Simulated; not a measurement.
System: cubic perovskite-type CsPbCl₃, space group Pm-3m, 5 atoms in the cell.

```cif
data_structure
_symmetry_space_group_name_H-M 'Pm-3m'
_symmetry_Int_Tables_number 221
_cell_length_a 5.6050
_cell_length_b 5.6050
_cell_length_c 5.6050
_cell_angle_alpha 90.000
_cell_angle_beta 90.000
_cell_angle_gamma 90.000
_cell_volume 176.09
loop_
_atom_site_label
_atom_site_type_symbol
_atom_site_symmetry_multiplicity
_atom_site_Wyckoff_symbol
_atom_site_fract_x
_atom_site_fract_y
_atom_site_fract_z
_atom_site_occupancy
Pb1 Pb 1 b 0.50000 0.50000 0.50000 1
Cs1 Cs 1 a 0.00000 0.00000 0.00000 1
Cl1 Cl 3 c 0.50000 0.00000 0.50000 1
```

Computed with an electronic-structure code: PBE, all-electron LAPW, no spin polarisation, no spin-orbit coupling, 5×5×5 k mesh.

What does the calculation give for the electronic structure? The path is Γ–X–M–Γ–R–X.

The material is gapped. The gap along this path is 1.93 eV and direct: both edges lie at R. The top valence level at R is a single band, not degenerate (spin aside). The top valence band spans 2.6 eV and the lowest conduction band 2.1 eV. The direct gaps are 3.34 eV at M, 1.93 eV at R and 5.88 eV at Γ.

Spin-orbit coupling is left out, which matters for Pb. CsPbCl3 is cubic only at high temperature; at room temperature it is distorted.

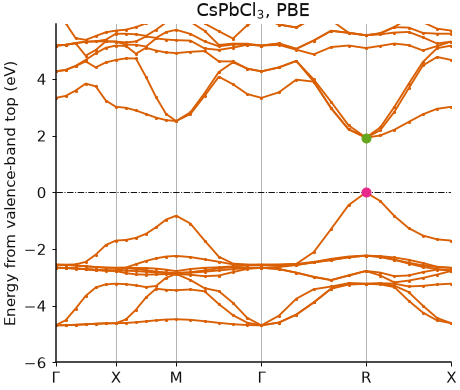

Band structure. Energies are counted from the top of the valence band. The path has few k points, so lines between them are rough.

The PBE band structure behind this (5 atoms in its input) took 9.2 s (wall time) on 4 threads of Arm Neoverse V2, with a peak memory of 0.51 GiB. The command was `dft run input.yaml --threads 4 --pin off --max-ram 12288MiB --backend cpu --events-out ev --progress --plain --runs-dir out`. The host was shared with other jobs. The program was a development build.
